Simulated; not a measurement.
# Geometry relaxation, with input and output: WO₃

WO₃ (Pm-3m, 8 atoms in the cell), computed with DFT PBE, scalar-relativistic, plane waves, PAW, no spin polarisation.

The structure derives from a Materials Project entry. It belongs to a series of runs on one base structure; here: 0 of 6 O sites taken by Te, cell and atoms relaxed.

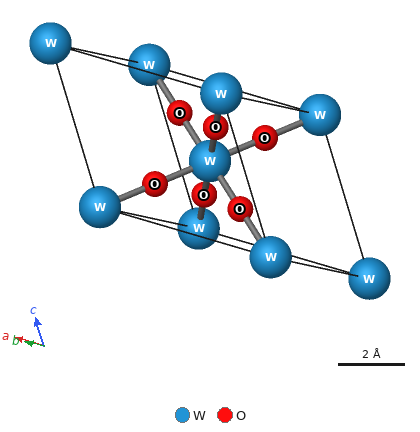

Figure 1. The input geometry (ball-and-stick view of the cell of the calculation, seen at an oblique angle). Near neighbours in the crystal (not all of them lie inside the picture): W has 6 O at 1.91 Å; O has 2 W at 1.91 Å.

Input file:
```yaml
crystal:
  lattice:
    - [-3.8261309304, 3.8261309304, 0.0]
    - [0.0, 3.8261309304, -3.8261309304]
    - [-3.8261309304, 0.0, -3.8261309304]
  atoms:
    - { symbol: W, position: [0.5, 0.5, 0.5] }
    - { symbol: W, position: [0.0, 0.0, 0.0] }
    - { symbol: O, position: [0.25, 0.75, 0.75] }
    - { symbol: O, position: [0.75, 0.25, 0.25] }
    - { symbol: O, position: [0.25, 0.25, 0.75] }
    - { symbol: O, position: [0.75, 0.75, 0.25] }
    - { symbol: O, position: [0.25, 0.75, 0.25] }
    - { symbol: O, position: [0.75, 0.25, 0.75] }
basis:
  ecutwfc: 420
kpoints:
  mp_grid: { grid: [8, 8, 8] }
hamiltonian:
  xc: pbe
scf:
  occupations: { method: gaussian, width: 0.1 }
output:
  forces: true
  stress: true
  eigenvalues: true
  write_density: true
  write_potential: true
  elf: true
  volumetric_format: npy
relax:
  adjacent_minimum: "off"
  f_tol: 0.015
  max_steps: 60
  cell: { stress_tol: 0.15 }
```

Launched with:
```bash
dft run input.yaml --threads 1 --pin off --max-ram 2560MiB --backend cpu --events-out ev --progress --plain --runs-dir out
```

Output:
```
Engine: dft, aarch64-unknown-linux-gnu
Pseudopotentials: kind: paw
Pseudopotential: W, paw, valence charge 14, recommended cutoff 420 eV (normal), W.paw
Pseudopotential: O, paw, valence charge 6, recommended cutoff 420 eV (normal), O.paw
Functional definition: PBE
  parameter kappa = 0.804
  parameter beta = 0.06672455060314922
  exchange = pbe_x(kappa = kappa, mu = beta*pi^2/3)
  correlation = pbe_c(beta = beta)
Crystal: 8 atoms, lattice volume = 112.024 Å³
Basis set: ecut = 420 eV, 2133 PW (Γ), exchange–correlation on 80×80×80 points (8 copies of the dense FFT grid, shifted against one another)
Bands: 40, of which v1, the nominal top of the filled ones, is band 32 counted from 1 (31 counted from 0)
Symmetry: 96 space group operations
Space group: Pm-3m (ITA 221), of the structure as read, at distance tolerance 4.8e-5 Å
k-points: 29 of 512
Non-local potential: W, projectors of the file, l = 0: 3, l = 1: 2, l = 2: 2, l = 3: 1
Non-local potential: O, projectors of the file, l = 0: 2, l = 1: 2, l = 2: 1
PAW form: soft (Blöchl's): semilocal exchange-correlation on the pseudo side does not see the compensation charge
PAW one-centre angular grid: W, 590 points (default); XC on 64 Gauss nodes
PAW one-centre angular grid: O, 110 points (default); XC on 64 Gauss nodes
Initial density: superposition of atomic densities (neutral atoms: chi_scale 0, normalization atom), corrected by the library's trained network
Initial wavefunctions: pseudopotential atomic-orbital guess
Functional: x = pbe(κ = 0.804, μ = 0.2195149727645171), c = pbe(β = 0.06672455060314922)
SCF iter   1: F=—  HF=-24176.529542 eV  |F-HF|=—  |Δ(HF+E_count)|=         —  Δρ=3.21e-3  dr2=2.24e-3  ethr=1.77e-3  ⟨swp⟩=5.5  Hψ=4623  notcnv=0  defer=7
preconditioner: auto → Resta (q_TF=auto, 2.485 Å⁻¹)  ε∞=5.8  [insulator: Δε(μ)=0.639 eV  Ē_g=11.076 eV  σ=0.100 eV  W_gap=1.00  n_scr=26 (ndim 8)  ℏωp=24.3 eV  f_vac=0.205  D(μ)=0.00/eV (n_scr^D=0)  ε∞_Penn≈5.8]
SCF iter   2: F=—  HF=-24176.529527 eV  |F-HF|=—  |Δ(HF+E_count)|=   1.51e-5  Δρ=1.71e-3  dr2=6.58e-4  ethr=3.51e-6  ⟨swp⟩=2.0  Hψ=2303  notcnv=0  defer=8
SCF iter   3: F=—  HF=-24176.529477 eV  |F-HF|=—  |Δ(HF+E_count)|=   5.02e-5  Δρ=7.13e-4  dr2=4.83e-4  ethr=1.03e-6  ⟨swp⟩=2.0  Hψ=1811  notcnv=0  defer=8
SCF iter   4: F=—  HF=-24176.529373 eV  |F-HF|=—  |Δ(HF+E_count)|=   1.03e-4  Δρ=9.77e-5  dr2=5.24e-6  ethr=7.54e-7  ⟨swp⟩=2.4  Hψ=1737  notcnv=0  defer=8
SCF iter   5: F=—  HF=-24176.529389 eV  |F-HF|=—  |Δ(HF+E_count)|=   1.60e-5  Δρ=3.42e-5  dr2=9.34e-7  ethr=8.18e-9  ⟨swp⟩=2.2  Hψ=1776  notcnv=0  defer=8
SCF iter   6: F=—  HF=-24176.529390 eV  |F-HF|=—  |Δ(HF+E_count)|=   5.60e-7  Δρ=9.85e-6  dr2=1.03e-7  ethr=1.46e-9  ⟨swp⟩=2.0  Hψ=1800  notcnv=0  defer=8
SCF iter   7: F=-24176.529390 eV  HF=-24176.529390 eV  |F-HF|=1.33e-8  |Δ(HF+E_count)|=   3.84e-9  Δρ=4.92e-6  dr2=1.93e-8  ethr=1.56e-10  ⟨swp⟩=13.2  Hψ=7584  notcnv=0
SCF 1 converged in 7 iterations: F = -24176.529390 eV  dr2 = 1.93e-8
  greatest PAW one-centre occupation: 1.000 electrons in one spin orbital (limit 2), on the W atom at site 1 (counted from 0), in its partial waves of l = 0
relax step   1: F+E_penalty+E_count = -24176.52939000 eV  Δ(F+E_penalty+E_count) = +0.000e0 eV  max|allowed force component| = 3.817e-28 eV/Å  Δτ_max = 0.0000 Å  P = +0.005 GPa  Ω = 112.024 Å³  (7 SCF iters, dr2 threshold 1.00e-7 eV, accepted)
Initial density: handed on by an earlier stage of this run
Initial wavefunctions: pseudopotential atomic-orbital guess (no wavefunctions were taken with the density)
iter 1 solved again at ethr=2.78e-8 eV; its pass at ethr=3.10e-3 eV (dr2=1.78e-5 eV) is discarded
SCF iter   1: F=—  HF=-24176.529371 eV  |F-HF|=—  |Δ(HF+E_count)|=         —  Δρ=5.30e-6  dr2=2.06e-8  ethr=2.78e-8  ⟨swp⟩=4.0  Hψ=8300  notcnv=0
preconditioner: auto → Resta (q_TF=auto, 2.485 Å⁻¹)  ε∞=5.8  [insulator: Δε(μ)=0.629 eV  Ē_g=11.075 eV  σ=0.100 eV  W_gap=1.00  n_scr=26 (ndim 8)  ℏωp=24.3 eV  f_vac=0.204  D(μ)=0.00/eV (n_scr^D=0)  ε∞_Penn≈5.8]
SCF iter   2: F=—  HF=-24176.529390 eV  |F-HF|=—  |Δ(HF+E_count)|=   1.94e-5  Δρ=1.77e-6  dr2=6.27e-9  ethr=3.21e-11  ⟨swp⟩=3.0  Hψ=2618  notcnv=0
SCF iter   3: F=—  HF=-24176.529390 eV  |F-HF|=—  |Δ(HF+E_count)|=  6.66e-10  Δρ=1.04e-6  dr2=1.86e-9  ethr=9.80e-12  ⟨swp⟩=2.0  Hψ=1230  notcnv=0
SCF iter   4: F=-24176.529390 eV  HF=-24176.529390 eV  |F-HF|=1.09e-11  |Δ(HF+E_count)|=  1.53e-10  Δρ=3.74e-7  dr2=2.71e-10  ethr=1.13e-12  ⟨swp⟩=9.7  Hψ=6489  notcnv=0
SCF 2 converged in 4 iterations: F = -24176.529390 eV  dr2 = 2.71e-10
relax step   2: F+E_penalty+E_count = -24176.52939001 eV  Δ(F+E_penalty+E_count) = -8.145e-9 eV  max|allowed force component| = 1.194e-28 eV/Å  Δτ_max = 0.0000 Å  P = +0.004 GPa  Ω = 112.024 Å³  stress off target by 4.37e-3 GPa  SCF on the basis re-selected at this cell (its energy is not comparable with the rows above)  (4 SCF iters)
```

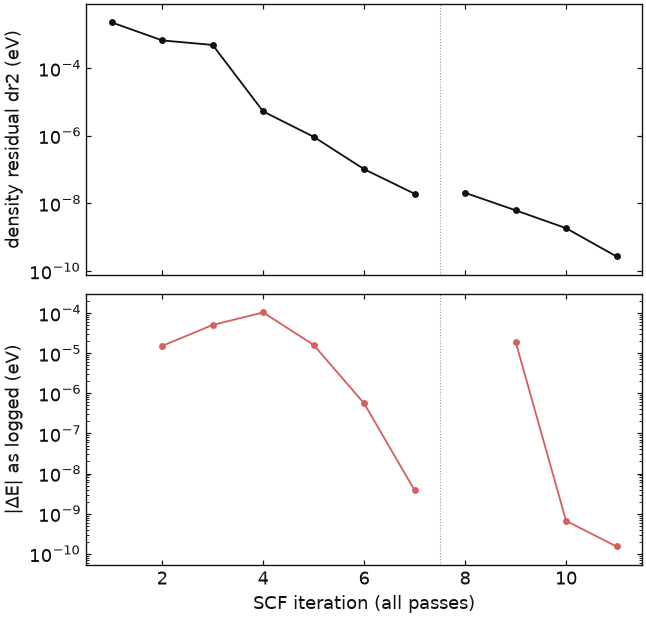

Figure 2. Convergence of the self-consistent field: density residual dr2 and size of the energy change against the SCF iteration. The dotted lines part the SCF passes of the relaxation: geometry steps, rejected trials and re-solves on a re-selected basis. The passes take 7 and 4 iterations.

```
basis re-selected at this cell: Δ(F+E_penalty+E_count) = -8.145e-9 eV, ΔP = -0.000 GPa vs the last step (what re-selecting the basis moved, of the pressure what is left beyond the Pulay correction that the steps carried, after the strain that the cell walked since its last selection, with what the two solves' SCF thresholds leave and, on support functions, any second-order correction that the steps lacked; it is no measure of the basis error at this ecutwfc). This SCF's stress stands 4.37e-3 GPa from its target on what of the cell is left free (relax.cell.stress_tol is 1.50e-1 GPa) and its largest allowed force component is 1.19e-28 eV/Å (relax.f_tol is 1.50e-2 eV/Å): within both
SCF converged after 4 iterations
Free energy (F): -24176.529390 eV
Harris-Foulkes:  -24176.529390 eV  (|F-HF|=1.09e-11)
Internal energy: -24176.529390 eV  (E = F + TS)
E sigma→0 (E₀):  -24176.529390 eV
Entropy (-TS):   -0.000000 eV (-0.000 meV/atom)
Fermi energy:    6.190243 eV
--- Per-component energies (eV) ---
  E_band       = -712.047381
  E_kinetic    = 1937.403985
  E_local      = -5469.098665  (includes V_loc(G=0)·N_el)
  E_nonlocal   = 281.456730
  E_hartree    = 2015.673173
  E_xc         = -969.762451
  E_vxc        = -1032.908489  (∫ρ·V_xc dr)
  E_paw        = -18070.547175  (= ΣΔE_a)
  E_vpaw       = -460.262661  (= ΣTr[D̂ρ^β])
  E_aug_tail   = 0.014728  (compensation charges beyond the density's cutoff)
  E_ewald      = -3901.669715
  E_smearing   = -0.000000  (= −TS)
  E_closure    = -0.000000  (closes the sum)
  Σ components = -24176.529390   (vs F -24176.529390, Δ=0.00e0)
--- Forces (eV/Å), atoms counted from 1 ---
  atom   1  W     -0.00000000    -0.00000000     0.00000000
  atom   2  W     -0.00000000    -0.00000000     0.00000000
  atom   3  O      0.00000000     0.00000000     0.00000000
  atom   4  O      0.00000000     0.00000000     0.00000000
  atom   5  O      0.00000000     0.00000000     0.00000000
  atom   6  O      0.00000000    -0.00000000     0.00000000
  atom   7  O      0.00000000     0.00000000     0.00000000
  atom   8  O      0.00000000     0.00000000     0.00000000
  max |Σ_I F_I| component: 4.08e-28 eV/Å
--- Stress (GPa, compression-positive) ---
        0.004372      -0.000000      -0.000000
        0.000000       0.004372      -0.000000
       -0.000000       0.000000       0.004372
  P = ⅓ Tr σ = 0.0044 GPa (0.044 kbar)
--- Band table (eV; the first three rows and the last of 29) ---
  k-point 0: bands = ["-68.9651", "-68.9646", "-33.2121", "-33.2121", "-33.2121", "-33.1510", "-33.1510", "-33.1510", "-12.4879", "-11.7058", "-11.7058", "-10.4678", "-10.4678", "-10.4678", "-1.1578", "-1.1578", "-0.6452", "0.6047", "0.6047", "0.6047", "2.7985", "2.7985", "2.7985", "4.7314", "4.7314", "4.7314", "4.8439", "4.8439", "4.8439", "5.8696", "5.8696", "5.8696", "6.4988", "6.4988", "6.4988", "11.2522", "11.2522", "11.2522", "11.3241", "11.3241"]
  k-point 1: bands = ["-68.9651", "-68.9646", "-33.2098", "-33.2098", "-33.2098", "-33.1535", "-33.1534", "-33.1534", "-12.4250", "-11.6669", "-11.6669", "-10.5655", "-10.5263", "-10.5263", "-1.0112", "-1.0112", "-0.4826", "0.6760", "0.6927", "0.6927", "2.6466", "2.6733", "2.6733", "4.3332", "4.3332", "4.4637", "4.7307", "4.7307", "4.7690", "5.7928", "5.7928", "5.8211", "6.8568", "6.9235", "6.9235", "11.0733", "11.1128", "11.1128", "11.6646", "11.6646"]
  k-point 2: bands = ["-68.9651", "-68.9647", "-33.2034", "-33.2032", "-33.2032", "-33.1603", "-33.1601", "-33.1601", "-12.2416", "-11.5534", "-11.5534", "-10.8306", "-10.6862", "-10.6862", "-0.5924", "-0.5924", "-0.0368", "0.8995", "0.9546", "0.9546", "2.2538", "2.2628", "2.2628", "3.5366", "3.5366", "3.6984", "4.6456", "4.6456", "4.8816", "5.5822", "5.5822", "5.6857", "7.5533", "7.7237", "7.7237", "10.5863", "10.7190", "10.7190", "12.5411", "12.5411"]
  k-point 28: bands = ["-68.9649", "-68.9649", "-33.2176", "-33.2176", "-33.1819", "-33.1819", "-33.1460", "-33.1460", "-11.9887", "-11.9887", "-11.2433", "-11.2433", "-10.5181", "-10.5181", "-1.0460", "-1.0460", "1.0118", "1.0118", "1.1685", "1.1685", "2.4273", "2.4273", "2.9067", "2.9067", "3.8532", "3.8532", "3.9398", "3.9398", "4.2507", "4.2507", "5.3079", "5.3079", "8.4696", "8.4696", "9.8980", "9.8980", "10.4087", "10.4087", "12.4625", "12.4625"]
--- Relaxed structure (1 steps of the walk, 1 accepted, 1 SCFs on fresh bases) ---
  F+E_penalty+E_count = -24176.52939001 eV   max|allowed force component| = 1.194e-28 eV/Å   (the final SCF, on the basis selected at the relaxed cell)
  cell:  # Å, volume = 112.0236 Å³
    - [-3.8261309304, 3.8261309304, 0.0]
    - [0.0, 3.8261309304, -3.8261309304]
    - [-3.8261309304, 0.0, -3.8261309304]
  atoms:
    - { symbol: W, position: [0.5, 0.5, 0.5] }
    - { symbol: W, position: [0.0, 0.0, -0.0] }
    - { symbol: O, position: [0.2499999999999999, 0.7500000000000001, 0.7500000000000001] }
    - { symbol: O, position: [0.75, 0.25, 0.25] }
    - { symbol: O, position: [0.25, 0.25, 0.75] }
    - { symbol: O, position: [0.75, 0.7500000000000001, 0.2499999999999999] }
    - { symbol: O, position: [0.25, 0.75, 0.25] }
    - { symbol: O, position: [0.75, 0.2499999999999999, 0.7500000000000001] }
```

Trajectory as extended XYZ (Å, eV, eV/Å), 2 frames, from step=1 to step=2:
```
8
Lattice="-3.8261 3.8261 0.0000 0.0000 3.8261 -3.8261 -3.8261 0.0000 -3.8261" Properties=species:S:1:pos:R:3:forces:R:3 step=1 energy=-24176.52939 pressure_GPa=0.00
W    -3.8261    3.8261   -3.8261    0.0000   0.0000   0.0000
W     0.0000    0.0000    0.0000    0.0000   0.0000   0.0000
O    -3.8261    3.8261   -5.7392    0.0000   0.0000   0.0000
O    -3.8261    3.8261   -1.9131    0.0000   0.0000   0.0000
O    -3.8261    1.9131   -3.8261    0.0000   0.0000   0.0000
O    -3.8261    5.7392   -3.8261    0.0000   0.0000   0.0000
O    -1.9131    3.8261   -3.8261    0.0000   0.0000   0.0000
O    -5.7392    3.8261   -3.8261    0.0000   0.0000   0.0000
8
Lattice="-3.8261 3.8261 0.0000 0.0000 3.8261 -3.8261 -3.8261 0.0000 -3.8261" Properties=species:S:1:pos:R:3:forces:R:3 step=2 energy=-24176.52939 pressure_GPa=0.00
W    -3.8261    3.8261   -3.8261    0.0000   0.0000   0.0000
W     0.0000    0.0000    0.0000    0.0000   0.0000   0.0000
O    -3.8261    3.8261   -5.7392    0.0000   0.0000   0.0000
O    -3.8261    3.8261   -1.9131    0.0000   0.0000   0.0000
O    -3.8261    1.9131   -3.8261    0.0000   0.0000   0.0000
O    -3.8261    5.7392   -3.8261    0.0000   0.0000   0.0000
O    -1.9131    3.8261   -3.8261    0.0000   0.0000   0.0000
O    -5.7392    3.8261   -3.8261    0.0000   0.0000   0.0000
```

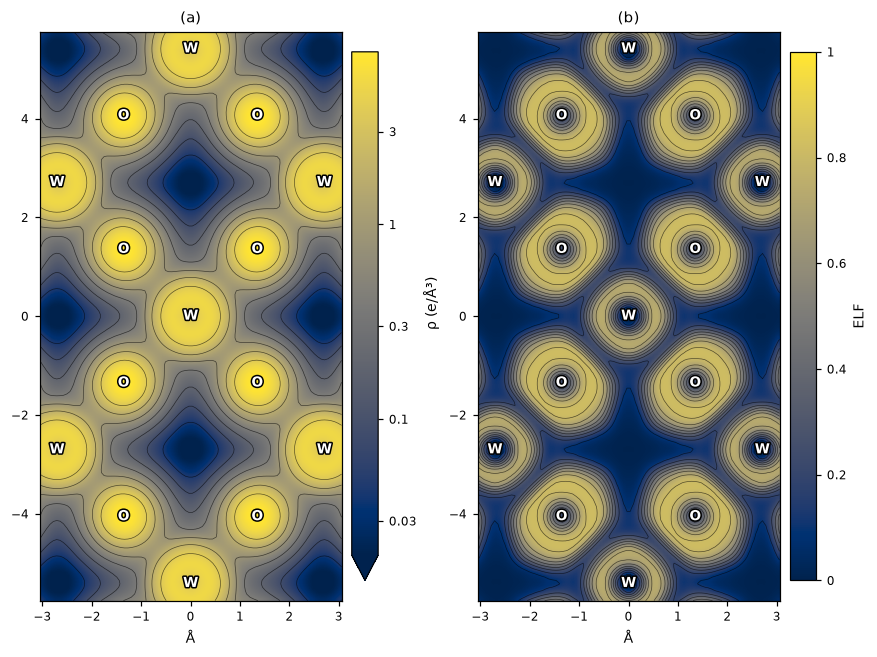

Figure 3. (a) valence charge density (pseudo); (b) ELF on the (011) plane of the calculation cell. The plane passes through W and O nuclei. W–O (1.91 Å): the density is about 1.1 e/Å³ at the midpoint; the ELF peaks at about 0.80 in the valence shell of O, 0.6 Å from its nucleus, and drops to about 0.25 between the two atoms. Away from the nuclei the density in this plane falls to 0.02 e/Å³ at its lowest. The strong features right at W lie inside the PAW spheres (semicore, d or f shells) and say nothing about bonding. In a PAW calculation such maps are meaningful between the atoms, not at the nuclei.

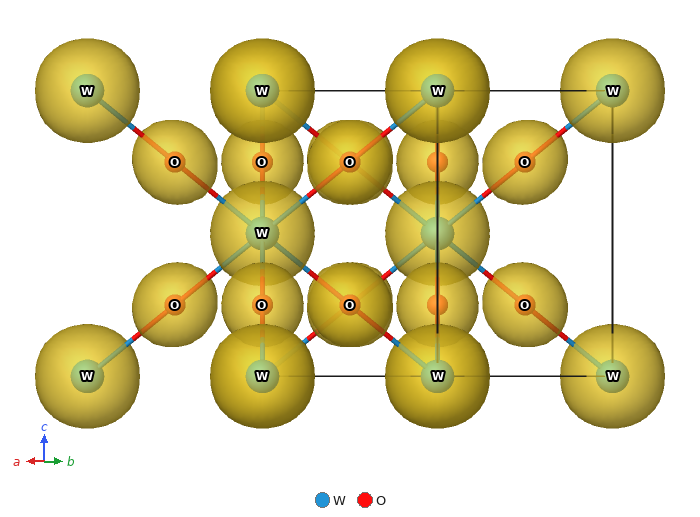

Figure 4. Isosurface of the valence electron density at 1.5 e/Å³ (yellow), seen along [110]. Sticks mark near contacts. The outline is the calculation cell. At this value the density breaks into separate islands; it holds about 60 % of the electrons treated as valence (semicore included). It is pinched off along the W–O (1.91 Å) contacts. On the grid the lowest density along these lines, outside the cores, is 1 e/Å³ (W–O, 1.91 Å).

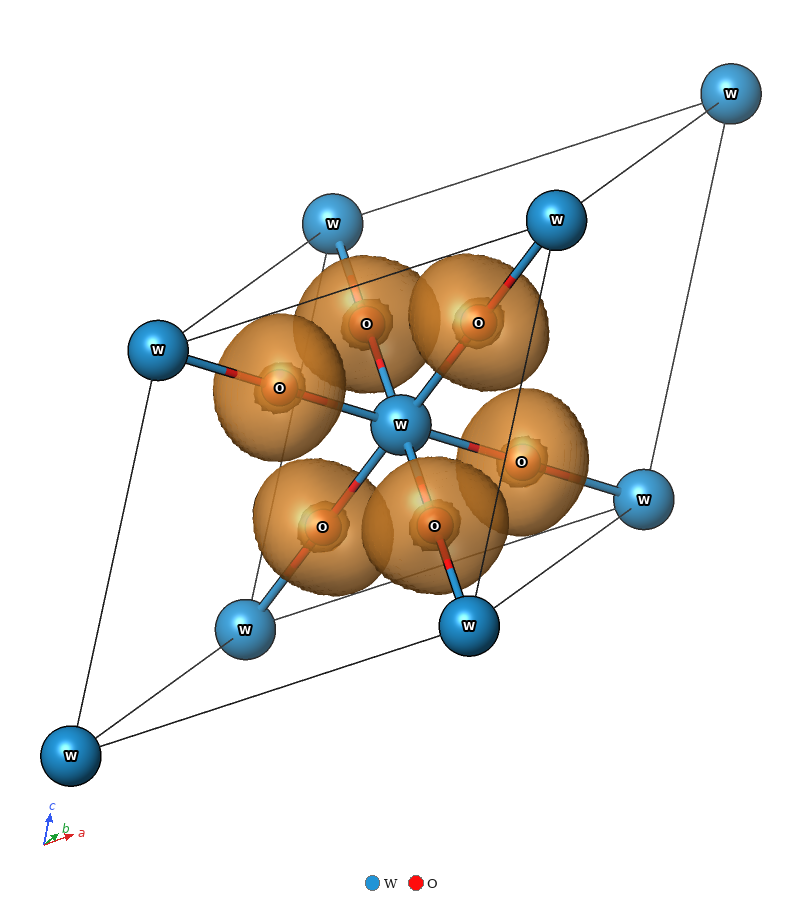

Figure 5. Isosurface of the electron localisation function at 0.65 (orange), seen slightly off an axis. Core shells and regions of very low density are left out. Sticks mark near contacts. The outline is the calculation cell. Profiles from the grid: W–O (1.91 Å): the ELF peaks at about 0.80 in the valence shell of O, 0.6 Å from its nucleus, and drops to about 0.25 between the two atoms.

Key numbers:

| quantity | value |
| --- | --- |
| outcome | converged |
| space group (tolerance 0.01 Å) | Pm-3m (221) |
| electrons treated | 64 |
| free energy | −24176.5294 eV |
| Fermi energy | 6.190 eV |
| gap on the k-point mesh | 0.63 eV |
| pressure | 0.00 GPa |
| final volume | 112.02 Å³ |
| largest force (length of the vector) at the end | under 0.001 eV/Å |
| final cell | a = 5.411 Å, b = 5.411 Å, c = 5.411 Å, α = 60.00°, β = 60.00°, γ = 60.00° |
| hardware | 1 thread of Arm Neoverse V1, 24 GiB of memory available, shared host |
| wall time | 17 s |
| peak memory | 0.42 GiB |

Spin–orbit coupling is left out, which matters for W.
